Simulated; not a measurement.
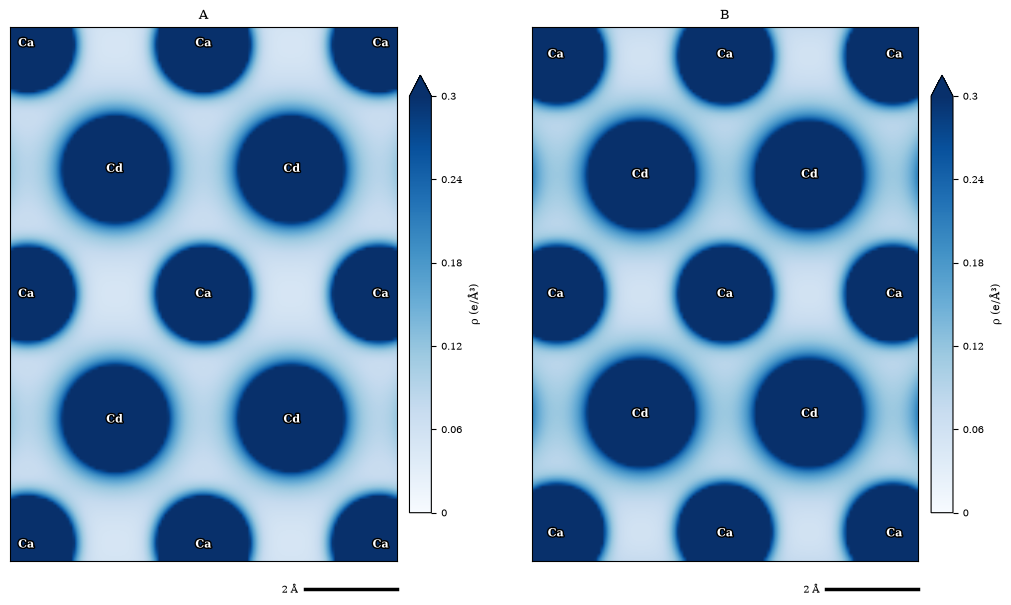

CaCd. The valence charge density (pseudo) of two cells that differ in size, on the (110) plane of each (indices in the axes of the calculation cell), at one length scale and on one colour scale; one has 24.8 and the other 28.5 Å³ an atom.

Theory: DFT PBE, scalar-relativistic, plane waves, PAW.

Core electrons are frozen (PAW), and the valence fields are smoothed inside the atomic spheres.

**Which panel shows the smaller cell, and what does the compression change?**

Panel B is the smaller cell, by 13 % in volume. From the larger cell to the smaller, Ca–Cd goes from 3.33 to 3.18 Å, and the density at its midpoint from 0.1 to 0.12 e/Å³; the pressure goes from 0.0 to 6 GPa.

Of two timed runs behind this (PBE single point; inputs of 2 atoms), the shorter needed 9.7 s of wall time and the longer 10 s, on one thread of Arm Neoverse N1. The hosts were shared, and the program was a development build.
